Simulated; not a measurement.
Input file:

```
crystal:
  lattice:
    - [5.8560250972, 0.0, 0.0]
    - [-2.9280125486, 5.0714664993, 0.0]
    - [0.0, 0.0, 14.344273409]
  atoms:
    - { symbol: Ti, position: [1.0, 0.5, 0.0] }
    - { symbol: Ti, position: [0.6666666667, 0.8333333333, 0.1666666667] }
    - { symbol: Ti, position: [0.3333333333, 0.1666666667, 0.3333333333] }
    - { symbol: Ti, position: [0.5, 0.0, 0.0] }
    - { symbol: Ti, position: [0.1666666667, 0.3333333333, 0.1666666667] }
    - { symbol: Ti, position: [0.8333333333, 0.6666666667, 0.3333333333] }
    - { symbol: Ti, position: [0.5, 0.5, 0.0] }
    - { symbol: Ti, position: [0.8333333333, 0.1666666667, 0.3333333333] }
    - { symbol: Ti, position: [0.1666666667, 0.8333333333, 0.1666666667] }
    - { symbol: Al, position: [0.0, 0.0, 0.0] }
    - { symbol: Al, position: [0.6666666667, 0.3333333333, 0.1666666667] }
    - { symbol: Al, position: [0.3333333333, 0.6666666667, 0.3333333333] }
    - { symbol: C, position: [0.3333333333, 0.6666666667, 0.0833333333] }
    - { symbol: C, position: [0.0, 0.0, 0.25] }
    - { symbol: C, position: [0.6666666667, 0.3333333333, 0.4166666667] }
    - { symbol: Ti, position: [0.0, 0.5, 0.5] }
    - { symbol: Ti, position: [0.6666666667, 0.8333333333, 0.8333333333] }
    - { symbol: Ti, position: [0.3333333333, 0.1666666667, 0.6666666667] }
    - { symbol: Ti, position: [0.1666666667, 0.3333333333, 0.8333333333] }
    - { symbol: Ti, position: [0.8333333333, 0.6666666667, 0.6666666667] }
    - { symbol: Ti, position: [0.8333333333, 0.1666666667, 0.6666666667] }
    - { symbol: Ti, position: [0.1666666667, 0.8333333333, 0.8333333333] }
    - { symbol: Al, position: [0.6666666667, 0.3333333333, 0.8333333333] }
    - { symbol: Al, position: [0.3333333333, 0.6666666667, 0.6666666667] }
    - { symbol: C, position: [0.3333333333, 0.6666666667, 0.9166666667] }
    - { symbol: C, position: [0.0, 0.0, 0.75] }
    - { symbol: C, position: [0.6666666667, 0.3333333333, 0.5833333333] }
    - { symbol: Ti, position: [0.5, 0.0, 0.5] }
    - { symbol: Ti, position: [0.5, 0.5, 0.5] }
    - { symbol: Al, position: [0.0, 0.0, 0.5] }
basis:
  ecutwfc: 420
kpoints:
  mp_grid: { grid: [6, 6, 3] }
hamiltonian:
  xc: pbesol
scf:
  occupations: { method: gaussian, width: 0.1 }
output:
  forces: true
  stress: true
  eigenvalues: true
  populations: true
  write_density: true
  write_potential: true
  elf: true
  volumetric_format: npy
relax:
  adjacent_minimum: "off"
  f_tol: 0.02
  max_steps: 60
  cell: { fix: [a, b, alpha, beta, gamma], stress_tol: 0.1 }
```

Command:

```sh
dft run input.yaml --threads 4 --pin off --max-ram 11264MiB --backend cpu --events-out ev --progress --plain --runs-dir out
```

The fields are those of the run's last geometry, not of the input's.

Computed without spin polarisation.

The calculation used DFT PBEsol, scalar-relativistic, plane waves, PAW.

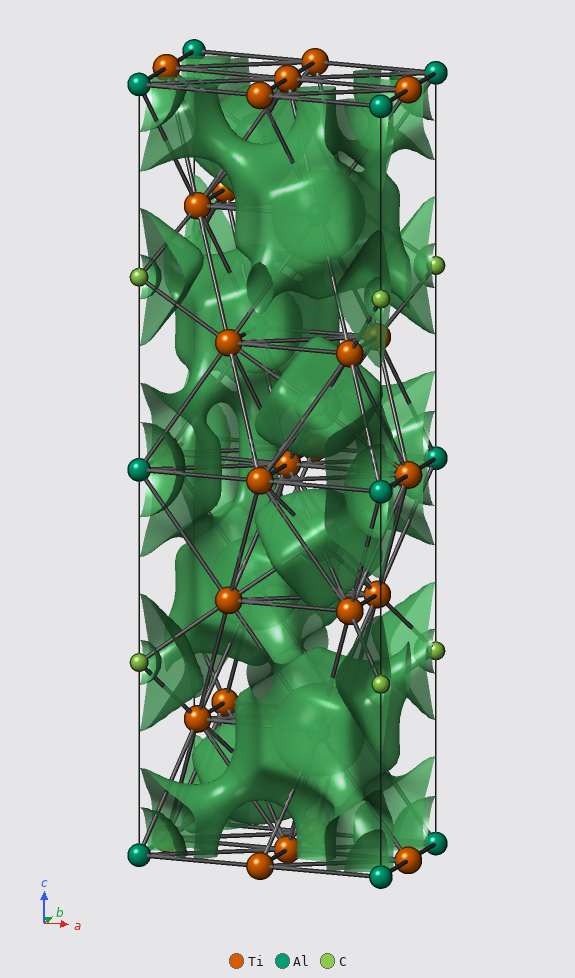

Ti3AlC (interface cell). Isosurface of the ELF at 0.55 (green), seen slightly off an axis. Only the valence region is drawn (cores and ρ < 0.01 e/Å³ removed). Sticks mark near contacts.

In a PAW calculation such maps are meaningful between the atoms, not at the nuclei.

Where are the electrons localised?

Answer. The surface consists of six regions wrapped around C (the valence shell of each) and one network that runs through the whole crystal, counted in one cell of 30 atoms. Any copies at cell faces, edges or corners count once.

Values along some short contacts:
Ti–C (2.05 Å): the ELF peaks at about 0.75 in the valence shell of C, 0.6 Å from its nucleus, and is about 0.20 at the midpoint. Ti–Al (2.91 Å): the ELF is about 0.35 at the midpoint.

A run of the PBEsol cell relaxation behind this (30 atoms in its input) took 52 s of wall time on 4 threads of Intel Xeon 6975P-C (Granite Rapids), with a peak memory of 2.2 GiB. The host was shared with other jobs. The program was a development build.
